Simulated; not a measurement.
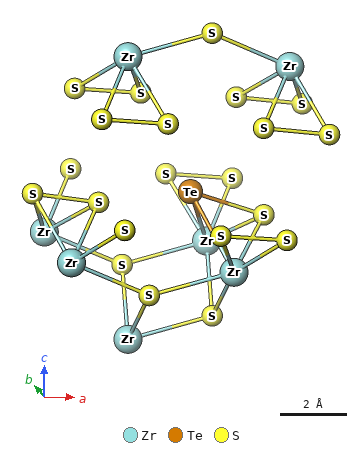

This is the input geometry for a relaxation of a defect cell of composition Zr$_{8}$TeS$_{23}$ (cell charge +1). The picture is a ball-and-stick view of the atoms within 5.0 Å of the atom that moves most (axes of the larger cell on standard axes (2 times the calculation's cell)), seen slightly off an axis.

Case: Te on a S site (e), charge +1, atoms relaxed at the host's cell.

All numbers below come from DFT PBE+D3(BJ), scalar-relativistic, plane waves, PAW.

Set-up: plane-wave cutoff 420 eV; k-point mesh 2 × 2 × 2; occupations gaussian; smearing width 0.01 eV; mesh shifted by (0.5, 0.5, 0.5); collinear spin; atoms relaxed in a fixed cell; force threshold 0.025 eV/Å; at most 45 steps.

```
Zr Te S
1.0
    -5.08551   -7.21894   -0.02186
    -5.08551    7.21894   -0.02186
     1.12838    0.00000   -8.82803
Zr Te S
8 1 23
Direct
  0.41944 0.29414 0.34290
  0.17028 0.54519 0.34351
  0.91966 0.79436 0.34354
  0.67049 0.04498 0.34352
  0.33094 0.95307 0.65540
  0.07839 0.20567 0.65543
  0.82813 0.45327 0.65405
  0.57857 0.70286 0.65408
  0.11376 0.98521 0.88005
  0.86907 0.24891 0.83292
  0.62501 0.49970 0.83886
  0.37426 0.74370 0.83295
  0.62479 0.24982 0.16218
  0.37513 0.49950 0.16220
  0.12712 0.75061 0.16603
  0.87589 0.00181 0.16603
  0.56898 0.19284 0.55404
  0.31816 0.44371 0.55403
  0.06836 0.69330 0.55496
  0.81859 0.94306 0.55497
  0.17967 0.05438 0.44452
  0.93073 0.30646 0.44268
  0.67969 0.55439 0.44180
  0.43179 0.80542 0.44267
  0.42218 0.04524 0.17109
  0.17054 0.29688 0.17107
  0.92201 0.54672 0.16804
  0.67201 0.79670 0.16806
  0.33917 0.21418 0.81247
  0.07495 0.45203 0.83128
  0.82868 0.70341 0.82172
  0.57725 0.94971 0.83128
```

Where does the relaxation end?

The largest move is that of Te9, 0.095 Å roughly along [2 0 3]. By element the largest moves are Te 0.095 Å, S 0.081 Å, Zr 0.061 Å. The cell stays as it was. Near-neighbour distances that change, for instance: Zr6–Te9 2.959 → 3.045 Å, Te9–S29 2.458 → 2.405 Å, Zr6–S29 2.584 → 2.635 Å, Zr5–Te9 2.930 → 2.979 Å. Bond angles that change, for instance: Zr6–S29–Te9 71.8° → 74.2°. The energy falls by 71.5 meV per cell of the calculation in 7 accepted moves (9 points after the start). Largest force component: 0.37 eV/Å at the start, 0.0057 eV/Å at the end. The line search rejected the trial steps at points 5, 7 of the run, counted from 0.

History of the run:

```
step  E − E(0), meV/atom  largest force component, eV/Å      note
   0                0.00                         0.3698          
   1               -0.34                         0.5409          
   2               -1.98                         0.1190          
   3               -2.11                         0.0979          
   4               -2.13                         0.0921          
   5               -2.12                         0.0963  rejected
   6               -2.22                         0.0276          
   7               -2.22                         0.0407  rejected
   8               -2.24                         0.0039          
   9               -2.24                         0.0057
```

After the run, drawn alike:

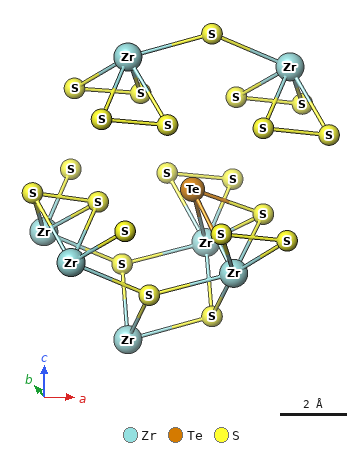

Limits of the set-up: the cell is charged, on a uniform background, and energies carry no finite-size correction.

Time and hardware: a run of the PBE+D3(BJ) relaxation behind this (32 atoms in its input) took 5 min (wall time) on 4 threads of virtual AMD Turin (Zen 5), with a peak memory of 2.4 GiB. Command: `dft run input.yaml --threads 4 --pin off --max-ram 10240MiB --backend cpu --events-out ev --progress --plain --runs-dir out`. The machine was shared, and the program was a development build.
